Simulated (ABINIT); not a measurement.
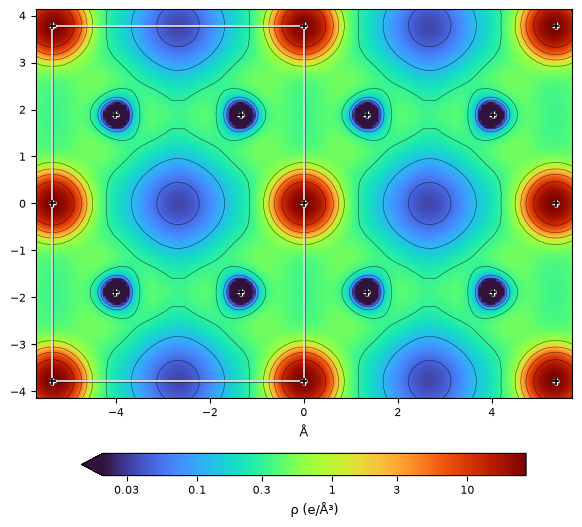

The valence charge density (pseudo) on a plane through atoms (crosses mark nuclei in the plane).

All numbers below come from Kohn-Sham DFT of a periodic cell, PBEsol, JTH PAW PBE v2.0 in ABINIT.

Candidates:
A. Au, a = 2.82 Å, b = 2.82 Å, c = 5.19 Å, α = 103.14°, β = 102.66°, γ = 90.26°. Space group P-1; a cell that goes back to a database of computed crystals (as listed there, or changed since), not necessarily the ambient phase; computed pressure about −8 GPa in this cell.
B. CoSi2, a = 5.36 Å, b = 5.36 Å, c = 5.36 Å, α = 90.00°, β = 90.00°, γ = 90.00°. Space group Fm-3m; computed pressure about −4 GPa in this cell; spin-polarised.
C. Bi2Te2S, a = 4.33 Å, b = 4.33 Å, c = 30.07 Å, α = 90.00°, β = 90.00°, γ = 120.00°. Space group R-3m; not relaxed (largest force 0.8 eV/Å); computed pressure about −4 GPa in this cell.

**Which candidate gave the map?**

Candidate B: CoSi2 on the (110) plane of the conventional cell, which holds Co and Si. Co–Si (2.32 Å): ρ at the midpoint is about 0.49 e/Å³.

Wall-clock times: PBEsol single point (2 runs, 2 to 3 atoms), 4.6 to 7 min each; PBEsol band structure (5 atoms), 36 min. They ran on one thread of Arm Neoverse V1 or Arm Neoverse V2. Launch command: `abinit run.abi > log 2>&1`. Each time covers all that its run computed. The hosts were shared with other jobs, which can slow a run.
